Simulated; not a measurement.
System: C, space group Fd-3m (No. 227).

Starting cell:
```cif
data_structure
_symmetry_space_group_name_H-M 'P 1'
_symmetry_Int_Tables_number 1
_cell_length_a 2.5221
_cell_length_b 2.5221
_cell_length_c 2.5221
_cell_angle_alpha 60.000
_cell_angle_beta 60.000
_cell_angle_gamma 60.000
_cell_volume 11.34
loop_
_atom_site_label
_atom_site_type_symbol
_atom_site_fract_x
_atom_site_fract_y
_atom_site_fract_z
_atom_site_occupancy
C1 C 0.50000 0.50000 0.50000 1
C2 C 0.75000 0.75000 0.75000 1
```

Input of one of the runs behind the figure:
```
crystal:
  lattice:
    - [0.0, 1.7834, 1.7834]
    - [1.7834, 0.0, 1.7834]
    - [1.7834, 1.7834, 0.0]
  atoms:
    - { symbol: C, position: [0.5, 0.5, 0.5] }
    - { symbol: C, position: [0.75, 0.75, 0.75] }
kpoints:
  mp_grid: { grid: [20, 20, 20] }
  band_path:
    path:
      - [0.0, 0.0, 0.0]
      - [0.5, 0.0, 0.5]
      - [0.625, 0.25, 0.625]
      - [0.375, 0.375, 0.75]
      - [0.0, 0.0, 0.0]
      - [0.5, 0.5, 0.5]
      - [0.5, 0.25, 0.75]
      - [0.5, 0.0, 0.5]
    npoints: 14
scf:
  occupations: { method: fermi_dirac, width: 0.08 }
hamiltonian:
  xc: lda
  pseudopotentials: { kind: all_electron, lapw: { basis_error: 0.0005 } }
output:
  forces: true
  stress: true
  eigenvalues: true
  populations: true
  dos: { projected: true, de: 0.2, e_range: [-14, 8] }
```

Command:
```bash
dft run input.yaml --threads 1 --pin off --max-ram 3072MiB --backend cpu --events-out ev --progress --plain --runs-dir out
```

Method: periodic Kohn-Sham DFT of a crystal at fixed atoms, scaled to the stated factor times the given cell, energy less spherical unpolarised free atoms. Level: LDA.

method all-electron LAPW; relativity scalar; k mesh 20×20×20; occupations Fermi–Dirac; smearing width 0.08 eV; basis error target 0.5 (meV/atom); nucleus Gaussian.

V(given) is 5.67 Å³/atom.

Predict the energy less free atoms against V/V(given). The V/V(given) takes the values 0.940, 0.950, 0.975, 0.980, 1.000, 1.010, 1.025, 1.040, 1.050.

A third-order Birch–Murnaghan fit gives V0 = 5.51 Å³/atom, B0 = 466 GPa and B′ = 3.5. The energy less free atoms is −10.1375 eV/atom at V/V(given) 0.940 and −10.0991 eV/atom at 1.050; the lowest computed point is at V/V(given) 0.975 (−10.1460 eV/atom).

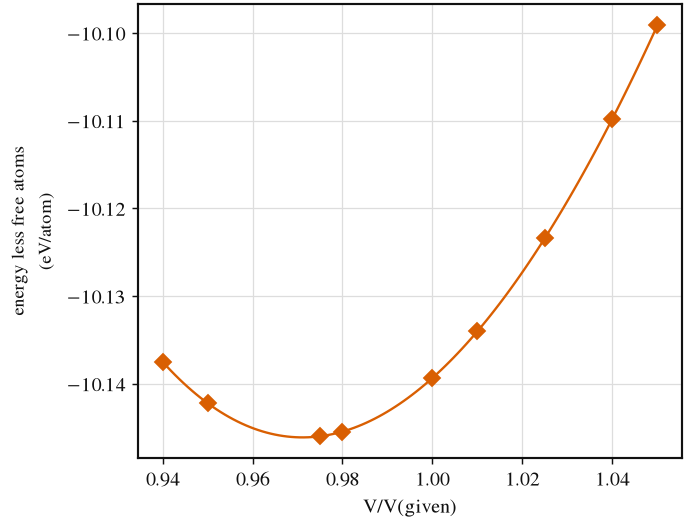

Limits of the calculation: cell far from its zero-pressure volume.

Cost: 9 timed runs behind this (inputs of 2 atoms) took 11 to 13 s of wall time each (median 11 s), on one thread of Arm Neoverse V2. The hosts were shared, so the times are rough. The program was a development build.
